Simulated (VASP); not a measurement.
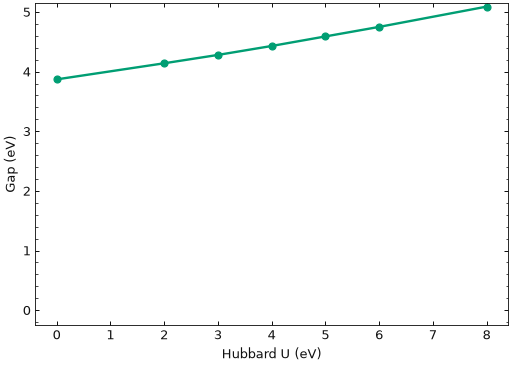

Band gap on the k mesh against U.

System: LiTaO3, space group R3c (No. 161), 10 atoms in the primitive cell; a = 5.154 Å, c = 13.783 Å (hexagonal axes). A Hubbard U on Ta d is varied. VASP 6.6.1; PBE, VASP PAW PBE potentials, release 64 (Ta_pv, O, Li_sv), no spin polarisation, no spin-orbit coupling, 5×5×5 k mesh in the self-consistent step, 520 eV cutoff.

What does U do to the gap?

The gap goes from 3.87 eV at U = 0 eV to 5.09 eV at U = 8 eV. It grows by about 0.15 eV for each eV of U.

| U (eV) | gap (eV) |
| --- | --- |
| 0 | 3.87 |
| 2 | 4.14 |
| 3 | 4.28 |
| 4 | 4.43 |
| 5 | 4.59 |
| 6 | 4.75 |
| 8 | 5.09 |

Spin-orbit coupling is left out, which matters for Ta. LDA, GGA and most meta-GGA functionals understate gaps. The size of a U depends on the program's projectors, so values don't carry over to other programs.

Cost: 7 timed runs behind this (inputs of 10 atoms) needed 3.4 to 3.7 min of wall time each (median 3.6 min), on one MPI rank of AMD EPYC 9R45 (Zen 5). Launch command: `mpirun -np 1 vasp_std > vasp.out`. The hosts were shared, so the times are rough.
